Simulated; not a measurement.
Ta4N5: geometry relaxation (part 2 of 2)

Ta4N5 (I4/m, 9 atoms in the cell); DFT LDA, scalar-relativistic, plane waves, PAW, no spin polarisation; cutoff 420 eV, 10×10×10 k-mesh, Fermi–Dirac smearing of 0.15 eV. The structure derives from a Materials Project entry. It belongs to a series of runs on one base structure; here: cell and atoms relaxed tightly for response.

Geometry of the input (Å; fractional positions):
```
-3.3921  3.3921  2.1141
3.3921  -3.3921  2.1141
3.3921  3.3921  -2.1141
Ta 0.7845  0.6049  0.3894
Ta 0.3951  0.7845  0.1796
Ta 0.6049  0.2155  0.8204
Ta 0.2155  0.3951  0.6106
N  0.5000  0.5000  0.0000
N  0.9080  0.3062  0.2142
N  0.6938  0.9080  0.6019
N  0.3062  0.0920  0.3981
N  0.0920  0.6938  0.7858
```

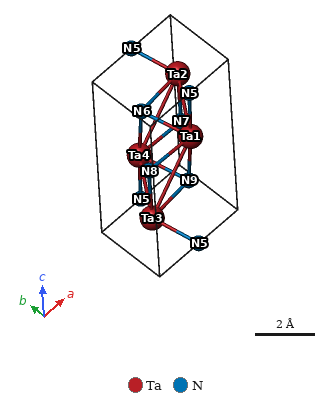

*The geometry at step 3 of the log (ball-and-stick view of the reduced cell, seen slightly off an axis; atoms are numbered from 1 in the order of the input).*

```
basis re-selected at this cell: Δ(F+E_penalty+E_count) = -1.878e-4 eV, ΔP = +0.003 GPa vs the last step (what re-selecting the basis moved, of the pressure what is left beyond the Pulay correction that the steps carried, after the strain that the cell walked since its last selection, with what the two solves' SCF thresholds leave and, on support functions, any second-order correction that the steps lacked; it is no measure of the basis error at this ecutwfc). This SCF's stress stands 4.81e-3 GPa from its target on what of the cell is left free (relax.cell.stress_tol is 1.00e-2 GPa) and its largest allowed force component is 7.57e-4 eV/Å (relax.f_tol is 1.00e-3 eV/Å): within both
SCF converged after 6 iterations
Free energy (F): -40611.651880 eV
Harris-Foulkes:  -40611.651880 eV  (|F-HF|=1.46e-11)
Internal energy: -40611.521512 eV  (E = F + TS)
E sigma→0 (E₀):  -40611.586696 eV
Entropy (-TS):   -0.130368 eV (-14.485 meV/atom)
Fermi energy:    18.416002 eV
--- Per-component energies (eV) ---
  E_band       = -326.547243
  E_kinetic    = 2132.970811
  E_local      = -3178.667922  (includes V_loc(G=0)·N_el)
  E_nonlocal   = 316.940791
  E_hartree    = 1091.500856
  E_xc         = -1171.048496
  E_vxc        = -1204.349328  (∫ρ·V_xc dr)
  E_paw        = -33188.752820  (= ΣΔE_a)
  E_vpaw       = -576.444389  (= ΣTr[D̂ρ^β])
  E_aug_tail   = 0.001088  (compensation charges beyond the density's cutoff)
  E_ewald      = -6615.901652
  E_core_change = 1.435831  (= ΣΔE_core)
  E_smearing   = -0.130368  (= −TS)
  E_closure    = 0.000000  (closes the sum)
  Σ components = -40611.651880   (vs F -40611.651880, Δ=0.00e0)
--- Forces (eV/Å), atoms counted from 1 ---
  atom   1  Ta    -0.00014162     0.00075699    -0.00000000
  atom   2  Ta     0.00075699     0.00014162     0.00000000
  atom   3  Ta    -0.00075699    -0.00014162     0.00000000
  atom   4  Ta     0.00014162    -0.00075699     0.00000000
  atom   5  N      0.00000000     0.00000000    -0.00000000
  atom   6  N      0.00024971     0.00045548    -0.00000000
  atom   7  N      0.00045548    -0.00024971     0.00000000
  atom   8  N     -0.00045548     0.00024971    -0.00000000
  atom   9  N     -0.00024971    -0.00045548     0.00000000
  max |Σ_I F_I| component: 4.34e-19 eV/Å
--- Stress (GPa, compression-positive) ---
        0.004812       0.000000       0.000000
       -0.000000       0.004812      -0.000000
        0.000000      -0.000000       0.001685
  P = ⅓ Tr σ = 0.0038 GPa (0.038 kbar)
--- Band table (eV; the first three rows and the last of 144) ---
  k-point 0: bands = ["-50.5974", "-50.5163", "-50.5105", "-50.5105", "-17.5562", "-17.5522", "-17.3891", "-17.3891", "-17.3779", "-17.3779", "-17.1907", "-17.0458", "-16.9867", "-16.9363", "-16.8161", "-16.8161", "0.6485", "2.5465", "2.5465", "3.0295", "3.3955", "11.0993", "11.0993", "11.5773", "11.7776", "12.0525", "12.6320", "12.6320", "12.7680", "12.7791", "13.4347", "13.4347", "14.0324", "15.7939", "15.8911", "15.8911", "17.0996", "17.0996", "17.4393", "19.0125", "19.3377", "19.5453", "19.5453", "20.0676", "20.0676", "20.2557", "20.9373", "22.2014", "22.3701"]
  k-point 1: bands = ["-50.5958", "-50.5211", "-50.5103", "-50.5075", "-17.5651", "-17.5402", "-17.4040", "-17.3890", "-17.3785", "-17.3697", "-17.1760", "-17.0354", "-16.9883", "-16.9390", "-16.8336", "-16.8160", "0.7118", "2.4853", "2.5460", "2.9978", "3.4152", "10.9796", "11.0081", "11.7639", "11.8021", "12.0061", "12.5726", "12.7841", "12.8125", "12.9806", "13.4207", "13.4793", "13.9240", "15.5566", "15.6773", "15.8081", "17.0301", "17.0810", "17.6204", "18.7245", "19.2933", "19.5793", "19.8892", "20.0577", "20.0852", "20.4776", "21.1196", "22.2801", "22.5316"]
  k-point 2: bands = ["-50.5910", "-50.5296", "-50.5099", "-50.5043", "-17.5857", "-17.4983", "-17.4403", "-17.4130", "-17.3800", "-17.3276", "-17.1415", "-17.0126", "-16.9921", "-16.9472", "-16.8827", "-16.8159", "0.8935", "2.3476", "2.5427", "2.9054", "3.4343", "10.8230", "10.8932", "11.8717", "11.8894", "12.1520", "12.5832", "12.8254", "13.0522", "13.3036", "13.3801", "13.6137", "13.7614", "14.8628", "15.4207", "15.6277", "16.7219", "16.9898", "17.9086", "18.6306", "19.3326", "19.6490", "19.7079", "20.0699", "20.7541", "20.7838", "21.5593", "22.3650", "22.4065"]
  k-point 143: bands = ["-50.5514", "-50.5514", "-50.5199", "-50.5123", "-17.5914", "-17.5582", "-17.4397", "-17.3251", "-17.3251", "-17.1903", "-17.1005", "-17.1005", "-17.0478", "-17.0478", "-16.9177", "-16.8002", "2.0373", "2.2191", "2.2191", "2.4613", "3.1083", "10.9404", "10.9404", "11.3122", "11.3273", "12.4481", "13.5228", "13.5228", "13.5319", "13.5782", "13.5847", "13.6728", "13.6728", "14.4690", "14.9627", "14.9627", "15.1933", "16.4555", "16.6850", "17.8891", "17.8891", "21.0780", "21.3085", "21.3085", "21.8353", "21.9181", "21.9181", "22.0104", "22.6429"]
--- Relaxed structure (4 steps of the walk, 4 accepted, 1 SCFs on fresh bases) ---
  F+E_penalty+E_count = -40611.65187994 eV   max|allowed force component| = 7.570e-4 eV/Å   (the final SCF, on the basis selected at the relaxed cell)
  cell:  # Å, volume = 97.3421 Å³
    - [-3.3918793059935854, 3.3918793059935854, 2.115242100423633]
    - [3.3918793059935854, -3.3918793059935854, 2.115242100423633]
    - [3.3918793059935854, 3.3918793059935854, -2.115242100423633]
  atoms:
    - { symbol: Ta, position: [0.7846847698126023, 0.6049050531733898, 0.38958982298599215] }
    - { symbol: Ta, position: [0.3950949468266102, 0.7846847698126025, 0.17977971663921244] }
    - { symbol: Ta, position: [0.6049050531733897, 0.2153152301873977, 0.8202202833607873] }
    - { symbol: Ta, position: [0.21531523018739765, 0.39509494682661006, 0.6104101770140077] }
    - { symbol: N, position: [0.5, 0.5, -1.1653018731157559e-21] }
    - { symbol: N, position: [0.9079668567747533, 0.3063401451148924, 0.21430700188964572] }
    - { symbol: N, position: [0.6936598548851076, 0.9079668567747534, 0.601626711659861] }
    - { symbol: N, position: [0.30634014511489244, 0.0920331432252466, 0.398373288340139] }
    - { symbol: N, position: [0.0920331432252466, 0.6936598548851076, 0.7856929981103543] }
```

**Trajectory as extended XYZ (Å, eV, eV/Å), 5 frames, from step=1 to step=5**
```
9
Lattice="-3.3921 3.3921 2.1141 3.3921 -3.3921 2.1141 3.3921 3.3921 -2.1141" Properties=species:S:1:pos:R:3:forces:R:3 step=1 energy=-40611.65163 pressure_GPa=0.12
Ta    0.7119    1.9301    2.1141   -0.0085   0.0369   0.0000
Ta    1.9301   -0.7119    2.1141    0.0369   0.0085   0.0000
Ta    1.4620    4.1040    0.0000   -0.0369  -0.0085   0.0000
Ta    2.6802    1.4620    0.0000    0.0085  -0.0369   0.0000
N     0.0000    0.0000    2.1141    0.0000   0.0000   0.0000
N    -1.3151    2.7683    2.1141    0.0227  -0.0099   0.0000
N     2.7683    1.3151    2.1141   -0.0099  -0.0227   0.0000
N     0.6238    2.0770    0.0000    0.0099   0.0227   0.0000
N     4.7072    0.6238    0.0000   -0.0227   0.0099   0.0000
9
Lattice="-3.3923 3.3923 2.1151 3.3923 -3.3923 2.1151 3.3923 3.3923 -2.1151" Properties=species:S:1:pos:R:3:forces:R:3 step=2 energy=-40611.65159 pressure_GPa=-0.06
Ta    0.7118    1.9315    2.1151   -0.0042  -0.0024   0.0000
Ta    1.9315   -0.7118    2.1151   -0.0024   0.0042   0.0000
Ta    1.4608    4.1041    0.0000    0.0024  -0.0042   0.0000
Ta    2.6805    1.4608    0.0000    0.0042   0.0024   0.0000
N     0.0000    0.0000    2.1151    0.0000   0.0000   0.0000
N    -1.3140    2.7673    2.1151    0.0034   0.0124   0.0000
N     2.7673    1.3140    2.1151    0.0124  -0.0034   0.0000
N     0.6250    2.0783    0.0000   -0.0124   0.0034   0.0000
N     4.7063    0.6250    0.0000   -0.0034  -0.0124   0.0000
9
Lattice="-3.3919 3.3919 2.1152 3.3919 -3.3919 2.1152 3.3919 3.3919 -2.1152" Properties=species:S:1:pos:R:3:forces:R:3 step=3 energy=-40611.65169 pressure_GPa=0.00
Ta    0.7117    1.9312    2.1152   -0.0009   0.0016   0.0000
Ta    1.9312   -0.7117    2.1152    0.0016   0.0009   0.0000
Ta    1.4607    4.1036    0.0000   -0.0016  -0.0009   0.0000
Ta    2.6802    1.4607    0.0000    0.0009  -0.0016   0.0000
N     0.0000    0.0000    2.1152    0.0000   0.0000   0.0000
N    -1.3138    2.7674    2.1152    0.0013   0.0041   0.0000
N     2.7674    1.3138    2.1152    0.0041  -0.0013   0.0000
N     0.6245    2.0781    0.0000   -0.0041   0.0013   0.0000
N     4.7057    0.6245    0.0000   -0.0013  -0.0041   0.0000
9
Lattice="-3.3919 3.3919 2.1152 3.3919 -3.3919 2.1152 3.3919 3.3919 -2.1152" Properties=species:S:1:pos:R:3:forces:R:3 step=4 energy=-40611.65169 pressure_GPa=0.00
Ta    0.7117    1.9312    2.1152   -0.0001   0.0008   0.0000
Ta    1.9312   -0.7117    2.1152    0.0008   0.0001   0.0000
Ta    1.4606    4.1035    0.0000   -0.0008  -0.0001   0.0000
Ta    2.6802    1.4606    0.0000    0.0001  -0.0008   0.0000
N     0.0000    0.0000    2.1152    0.0000   0.0000   0.0000
N    -1.3137    2.7675    2.1152    0.0003   0.0005   0.0000
N     2.7675    1.3137    2.1152    0.0005  -0.0003   0.0000
N     0.6243    2.0781    0.0000   -0.0005   0.0003   0.0000
N     4.7056    0.6243    0.0000   -0.0003  -0.0005   0.0000
9
Lattice="-3.3919 3.3919 2.1152 3.3919 -3.3919 2.1152 3.3919 3.3919 -2.1152" Properties=species:S:1:pos:R:3:forces:R:3 step=5 energy=-40611.65188 pressure_GPa=0.00
Ta    0.7117    1.9312    2.1152   -0.0001   0.0008   0.0000
Ta    1.9312   -0.7117    2.1152    0.0008   0.0001   0.0000
Ta    1.4606    4.1035    0.0000   -0.0008  -0.0001   0.0000
Ta    2.6802    1.4606    0.0000    0.0001  -0.0008   0.0000
N     0.0000    0.0000    2.1152    0.0000   0.0000   0.0000
N    -1.3137    2.7675    2.1152    0.0003   0.0005   0.0000
N     2.7675    1.3137    2.1152    0.0005  -0.0003   0.0000
N     0.6243    2.0781    0.0000   -0.0005   0.0003   0.0000
N     4.7056    0.6243    0.0000   -0.0003  -0.0005   0.0000
```

A run of the LDA cell relaxation behind this (9 atoms in its input) took 1.9 min on 4 threads of Intel Xeon at 2.5 GHz (Skylake/Cascade Lake), with a peak memory of 0.82 GiB. Launch command: `dft run input.yaml --threads 4 --pin off --max-ram 12288MiB --backend cpu --events-out ev --progress --plain --runs-dir out`. The host was shared with other jobs. The program was a development build.
